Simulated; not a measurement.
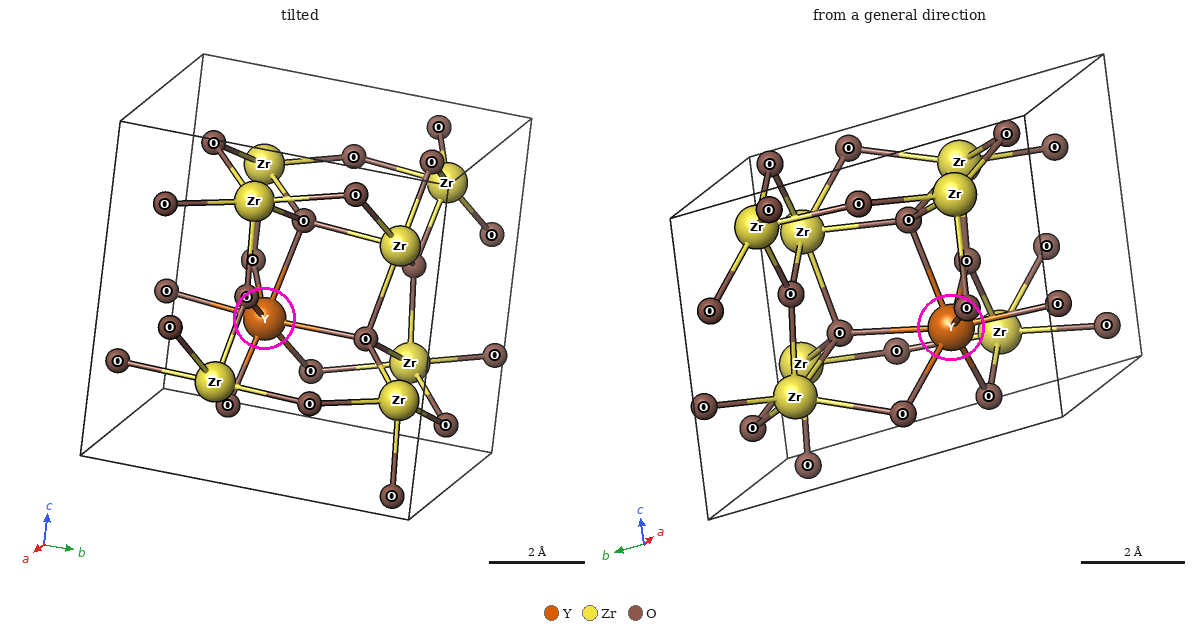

A ball-and-stick rendering, viewed slightly off an axis and from a general direction. The supercell is drawn as a box. The host is ZrO2, in a cell of 24 sites, and the cell carries a charge of -1. A ring marks the defect's site.

> How does this supercell depart from the perfect host?

Yttrium on a zirconium site (a substitutional impurity). It is bonded to seven O at about 2.2 to 2.3 Å. Some metal-metal contacts may not be counted.

The atoms were relaxed in the host's cell with the program, DFT PBEsol, scalar-relativistic, plane waves, PAW.

Timing: the PBEsol relaxation behind this took 10 s (wall time) on 8 threads of Intel Xeon Platinum 8581C (Emerald Rapids). Shared machine; development build.
